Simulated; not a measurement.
The coordinates of a crystal:

```cif
data_structure
_symmetry_space_group_name_H-M 'P 1'
_symmetry_Int_Tables_number 1
_cell_length_a 5.9581
_cell_length_b 5.9581
_cell_length_c 9.5402
_cell_angle_alpha 90.000
_cell_angle_beta 90.000
_cell_angle_gamma 90.000
_cell_volume 338.67
loop_
_atom_site_label
_atom_site_type_symbol
_atom_site_fract_x
_atom_site_fract_y
_atom_site_fract_z
_atom_site_occupancy
Ge1 Ge 0.00000 0.50000 0.25000 1
Ge2 Ge 0.00000 0.00000 0.00000 1
Se1 Se 0.25000 0.26364 0.37500 1
Se2 Se 0.76364 0.25000 0.12500 1
Se3 Se 0.23636 0.75000 0.12500 1
Se4 Se 0.75000 0.73636 0.37500 1
Ge3 Ge 0.50000 0.00000 0.75000 1
Ge4 Ge 0.50000 0.50000 0.50000 1
Se5 Se 0.75000 0.76364 0.87500 1
Se6 Se 0.26364 0.75000 0.62500 1
Se7 Se 0.73636 0.25000 0.62500 1
Se8 Se 0.25000 0.23636 0.87500 1
```

Q: Before looking at a picture, describe the arrangement of atoms.

A: Its composition is GeSe₂. It belongs to space group I-42d (No. 122) and has a body-centred tetragonal lattice. With Z = 4, the cell contains 4 Ge, 8 Se. The Ge atoms are each bonded to four Se in a distorted tetrahedral arrangement at 2.37 Å. Se is surrounded by two Ge in a bent arrangement at 2.37 Å. The bonds build a three-dimensional framework.

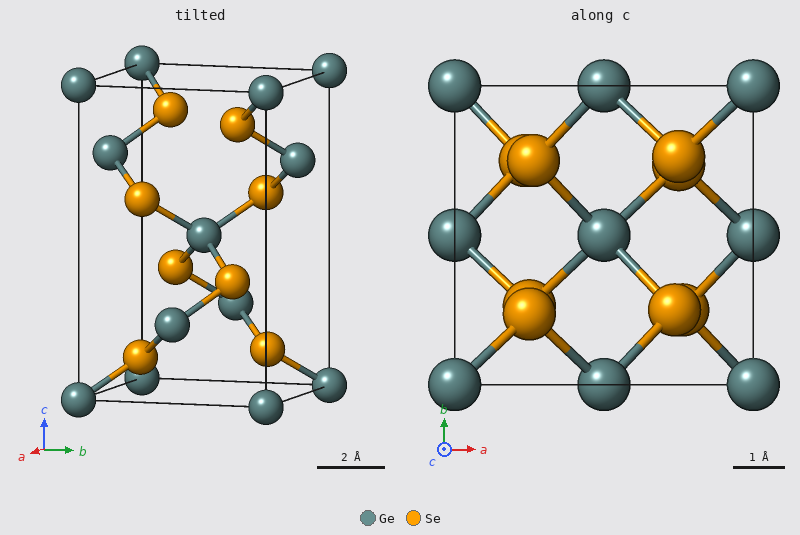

Structure drawing (ball-and-stick), viewed slightly off an axis and along the c axis. The conventional unit cell is outlined; an atom on or near a face, edge or corner is repeated at each equivalent position.

The cell started as a structure listed in the Materials Project. Earlier steps of the study may have refined or changed the cell and positions. It went into a calculation with the program.

The PBE single point behind this (6 atoms in its input) took 21 s on 4 threads of Intel Xeon at 2.5 GHz (Skylake/Cascade Lake), with a peak memory of 0.63 GiB. Launch command: `dft run input.yaml --threads 4 --pin off --max-ram 4608MiB --backend cpu --events-out ev --progress --plain --runs-dir out`. The host was shared, so the time is rough. The program was a development build.
